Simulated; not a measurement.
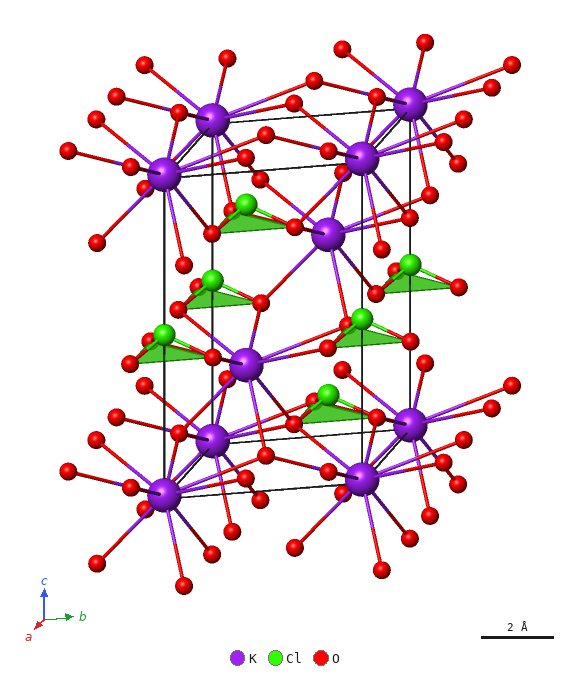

Drawn in the polyhedral manner and seen slightly off an axis. The frame is the conventional unit cell; atoms at its boundary are shown with their periodic copies. A few atoms beyond the faces are included.

KClO$_{3}$, space group R3m (No. 160), a = 5.805 Å, b = 5.805 Å, c = 9.377 Å, α = 90.00°, β = 90.00°, γ = 120.00°. The starting point was a structure as deposited in the Crystallography Open Database. Earlier steps of the study may have refined or changed the cell and positions. An electronic-structure calculation with the program was run on it.

This one geometry was computed with an electronic-structure code (DFT, plane waves, PAW) at three levels of theory: r2SCAN, LDA and PBE.

> Which level gives the highest pressure at this volume, and what does that say about its equilibrium volume?

Highest: PBE (0.0 GPa), which points to the largest equilibrium volume. Lowest, with the smallest volume: LDA (-4.9 GPa). Levels within 0.5 GPa of each other can't be told apart.

> How does the band gap change with the level of theory?

LDA: a gap of 5.08 eV, direct; PBE: a gap of 5.21 eV, direct; r2SCAN: a gap of 5.65 eV, direct.

> Collect the results in a table.

| level | cutoff (eV) | k-mesh of the run's cell | gap (eV) | pressure (GPa) |
| --- | --- | --- | --- | --- |
| r2SCAN | 500 | 6×6×6 | 5.65 | -3.1 |
| LDA | 420 | 6×6×6 | 5.08 | -4.9 |
| PBE | 420 | 6×6×6 | 5.21 | 0.0 |

Gaps are taken on the k-mesh, the band path or extra points of each run.

Wall time of the runs with 5 atoms in the input: LDA single point, 49 s; PBE single point, 53 s; r2SCAN single point, 62 s. They ran on one thread of Intel Xeon 6975P-C (Granite Rapids). Launch command: `dft run input.yaml --threads 1 --pin off --max-ram 2560MiB --backend cpu --events-out ev --progress --plain --runs-dir out`. This isn't a like-for-like benchmark. The hosts were shared, and the program was a development build.
